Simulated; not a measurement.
Here is a crystal structure:

```cif
data_structure
_symmetry_space_group_name_H-M 'P 1'
_symmetry_Int_Tables_number 1
_cell_length_a 4.3079
_cell_length_b 4.3079
_cell_length_c 4.8005
_cell_angle_alpha 90.000
_cell_angle_beta 90.000
_cell_angle_gamma 120.000
_cell_volume 77.15
loop_
_atom_site_label
_atom_site_type_symbol
_atom_site_fract_x
_atom_site_fract_y
_atom_site_fract_z
_atom_site_occupancy
Sr1 Sr 0.00000 0.00000 0.00000 1
Ga1 Ga 0.33333 0.66667 0.50000 1
Ga2 Ga 0.66667 0.33333 0.50000 1
```

What crystal do these data define?

Answer. Chemical formula SrGa₂. It belongs to space group P6/mmm (No. 191) and has a primitive hexagonal lattice. This arrangement goes by the name AlB₂ type. It has 3 atoms to the cell (1 Sr, 2 Ga). Sr is linked to twelve Ga at 3.46 Å. Every Ga atom has six Sr and three Ga (3.46 Å to Sr, 2.49 Å to Ga) as neighbours. The bonds build a three-dimensional framework.

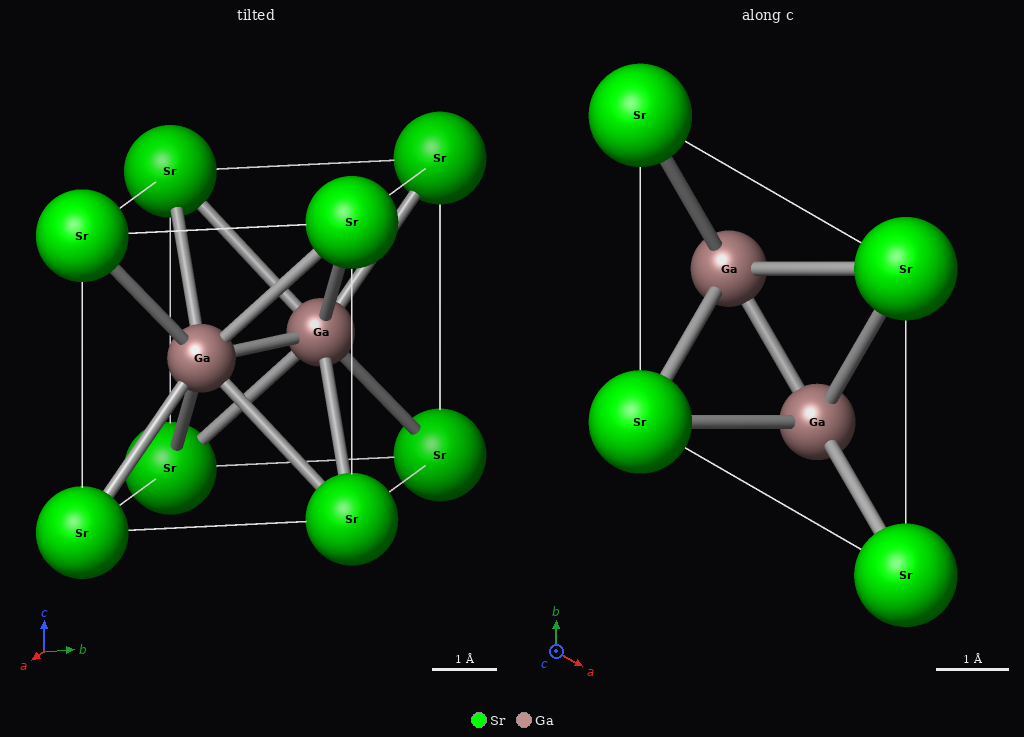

Ball-and-stick drawing of the structure, looking slightly off an axis and along the c axis. The edges of the conventional unit cell are marked. Colours: strontium green, gallium pink.

Starting structure: a structure listed in the Materials Project. Earlier steps of the study may have refined or changed the cell and positions. It was set up as input for a calculation with the program.

Time and hardware: the BLYP+U single point behind this (3 atoms in its input) lasted 0.02 s of wall time on one thread (processor not recorded). Launch command: `dft run input.yaml --threads 1 --pin off --max-ram 1331MiB --backend cpu --events-out ev --progress --plain --runs-dir out`. The program was a development build.
